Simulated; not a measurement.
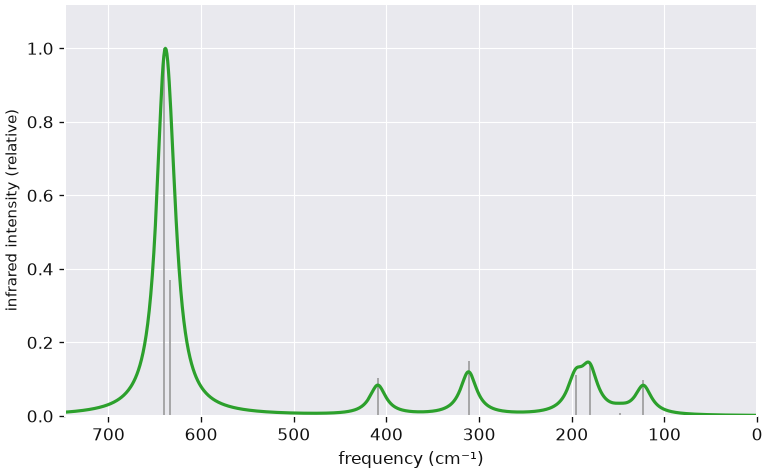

Plotted: infrared spectrum of the zone-centre phonons. Lines are broadened by Lorentzians of 21 cm⁻¹ full width; the spectrum is scaled to its strongest line. These are zero-field (TO) frequencies; inactive modes don't show.

Computed with an electronic-structure code: perturbation theory at the zone centre of a relaxed insulator, optical modes (intensities summed over a level), dielectric tensors and Born charges, a negative frequency is imaginary, spin-unpolarised plane waves. Level: PBEsol.

### For which of these solids was it computed?
A. LaNbO₄, I4_1/a (No. 88), 13.8 Å³/atom
B. ScOF, P4/nmm (No. 129), 10.9 Å³/atom
C. NaF, P6_3/mmc (No. 194), 15.0 Å³/atom

A, LaNbO₄: strongest line at 639.7, highest clear line at 639.7 cm⁻¹. The others give: ScOF, strongest line at 375.5, highest clear line at 375.5 cm⁻¹; NaF, strongest line at 270.5, highest clear line at 270.5 cm⁻¹.

Time and hardware: 3 timed runs behind this (PBEsol phonon) took 53 s to 9 min of wall time each, on 2 to 4 threads of Arm Neoverse N1 or Intel Xeon Platinum 8488C (Sapphire Rapids). The hosts were shared, so the times are rough. The program was a development build.
